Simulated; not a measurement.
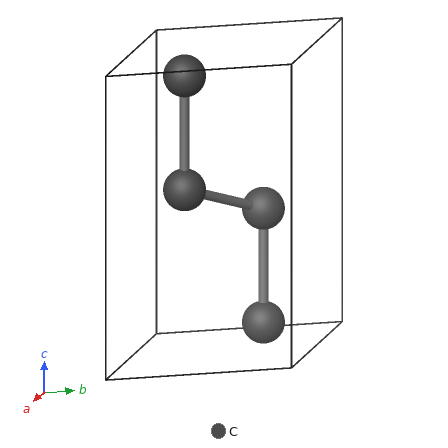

System: C, space group P6_3/mmc (No. 194). The picture shows the conventional cell.

Structure:
```xyz
4
Lattice="2.5221 0.0000 0.0000 -1.2611 2.1842 0.0000 0.0000 0.0000 4.1186" Properties=species:S:1:pos:R:3 pbc="T T T"
C     1.2611    0.7281    3.8612
C     0.0000    1.4561    1.8019
C     1.2611    0.7281    2.3167
C     0.0000    1.4561    0.2574
```

How it was computed, with an electronic-structure code: plane-wave DFT, no spin polarisation; energies at scaled volumes of the given cell, shape and fractions fixed, counted from the fit's minimum, third-order Birch-Murnaghan fit. Level: LDA.

```
       setting        value
        k mesh      12×12×7
   occupations  Fermi–Dirac
smearing width      0.05 eV
    potentials   built-in PAW
   wave cutoff       420 eV
density cutoff      1680 eV
```

Describe the result: the energy and pressure against volume. The volume takes the values 5.3318, 5.4452, 5.5587, 5.6721, 5.7856, 5.8990, 6.0124 Å³/atom.

A third-order Birch–Murnaghan fit gives V0 = 5.53 Å³/atom, B0 = 467 GPa and B′ = 3.6. The energy is 10.62 meV/atom at volume 5.3318 Å³/atom and 54.59 meV/atom at 6.0124 Å³/atom; the lowest computed point is at volume 5.5587 Å³/atom (0.26 meV/atom), and no other minimum shows. The pressure falls from 17.93 GPa at volume 5.3318 Å³/atom to −33.72 GPa at 6.0124 Å³/atom, and changes sign near 5.53 Å³/atom.

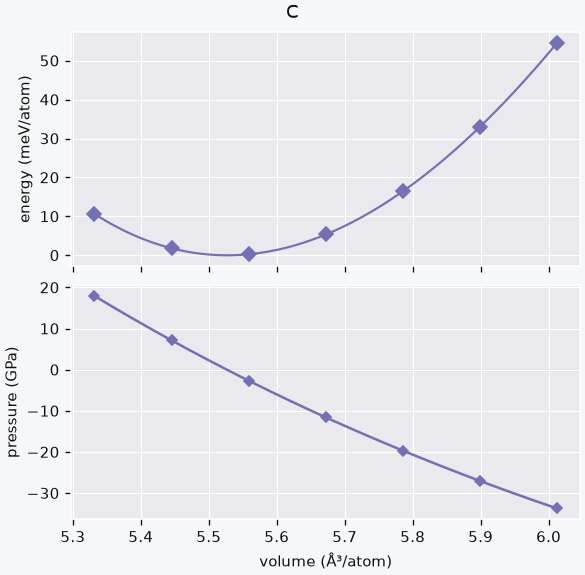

Limits of the calculation: the atomic fractions, and in a volume scan the shape, are frozen while scaling, which makes layered, chain and framework solids too stiff.

Time and hardware: the LDA equation of state behind this (4 atoms in its input) needed 7.4 s on 2 threads of Arm Neoverse V1. The host was shared with other jobs. The program was a development build.
